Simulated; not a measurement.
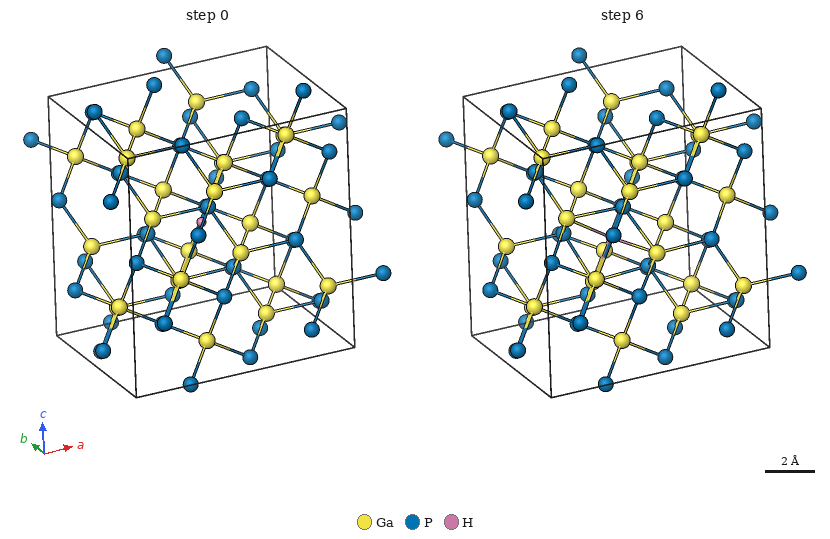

The structure of a defect cell of composition Ga₂₄P₂₄H (cell charge +1) before (left) and after (right) a relaxation, at one scale.

A ball-and-stick model of the cell of the calculation (origin shifted), seen slightly off an axis.

Case: H interstitial, charge +1, atoms relaxed at the host's cell.

The calculation used DFT PBE, scalar-relativistic, plane waves, PAW. Set-up: plane-wave cutoff 420 eV; k-point mesh 2 × 2 × 2; occupations gaussian; smearing width 0.01 eV; mesh shifted by (0.5, 0.5, 0.5); no spin polarisation; atoms relaxed in a fixed cell; force threshold 0.025 eV/Å; at most 45 steps.

> Summarise the run.

The atom that moves furthest is the H atom (0.84 Å along [−1 −1 −1]). By element the largest moves are H 0.84 Å, Ga 0.06 Å, P 0.05 Å. The cell stays as it was. Near-neighbour distances that change, for instance: Ga–H 2.750 → 2.429 Å, Ga–P 2.403 → 2.459 Å, Ga–P 2.383 → 2.402 Å, Ga–P 2.387 → 2.370 Å. Among the angles between lasting bonds that change: P–Ga–P 106.9° → 102.8°, P–Ga–P 110.6° → 113.3°, Ga–P–Ga 110.3° → 112.9°. After 6 geometry steps the energy has fallen by 0.486 eV per cell of the calculation. Largest force component: 0.56 eV/Å at the start, 0.013 eV/Å at the end. The run took 95 s on 4 threads of Intel(R) Xeon(R) 6975P-C (Granite Rapids), on a shared host, peak memory 2.7 GiB.

Limits of the set-up: the cell is charged, on a uniform background, and energies carry no finite-size correction.
